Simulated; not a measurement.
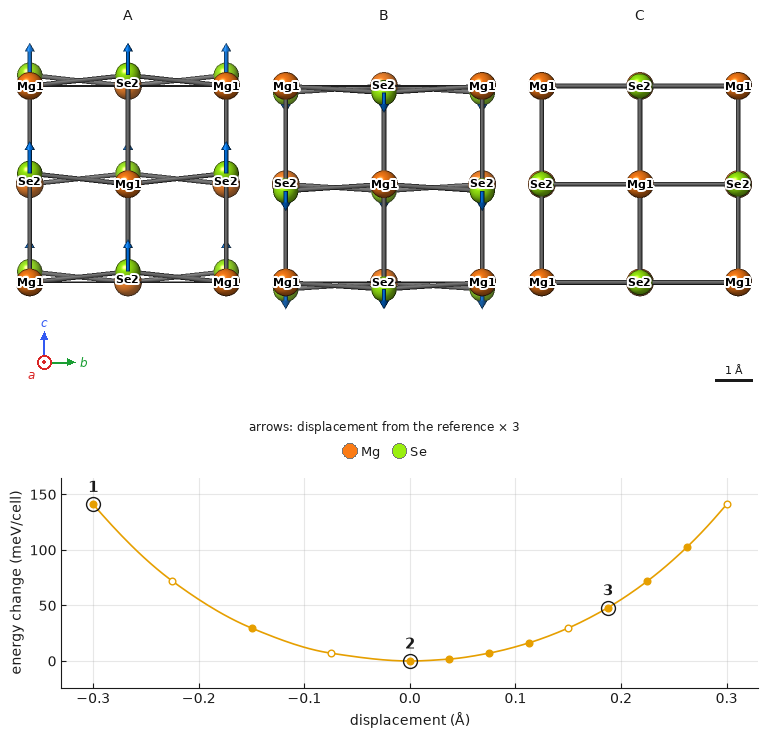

A scan of a crystal of MgSe (Fm-3m): the whole Se sublattice is shifted rigidly, towards the nearest copy of atom 1 (Mg) at 2.725 Å, all else fixed. The frames are shuffled; the numbered points of the plot belong to them. Hollow markers are points alike by symmetry, not computed again. A ball-and-stick model of the conventional cell (4 times the calculation's cell), seen along the a axis. Blue arrows: displacements from the reference. Lengths and directions refer to the drawn axes.

All numbers below come from an electronic-structure code, DFT PBE, scalar-relativistic, plane waves, PAW. (plane-wave cutoff 420 eV; k-point mesh 8 × 8 × 8; occupations gaussian; smearing width 0.05 eV; no spin polarisation). Energies (free energies at the smearing named) are counted from the cell as listed in its source, which wasn't relaxed.

### Match the frames to the points.

Point 1 is frame A (the displacement −0.30 Å, 141.0 meV/cell); 2 is frame C (the displacement 0.00 Å, 0.0 meV/cell); 3 is frame B (the displacement 0.1875 Å, 48.0 meV/cell). The lowest computed point lies at the displacement 0.00 Å (0.0 meV/cell). The end points stand at 141.0 meV/cell (−0.30 Å) and 141.0 meV/cell (0.30 Å). The curvature at zero is about 2.5 eV/Å² per cell. The well is symmetric. At the highest point the shortest interatomic distance is 2.42 Å, against 2.73 Å in the reference. The distortion takes the space group from Fm-3m to I4mm.

Run times: 9 of the runs behind this (PBE single point; inputs of 2 atoms) took 1.3 to 4.1 s of wall time each (median 3.6 s), on one thread of Arm Neoverse V1. Launch command: `dft run input.yaml --threads 1 --pin off --max-ram 2560MiB --backend cpu --events-out ev --progress --plain --runs-dir out`. The hosts were shared with other jobs. The program was a development build.
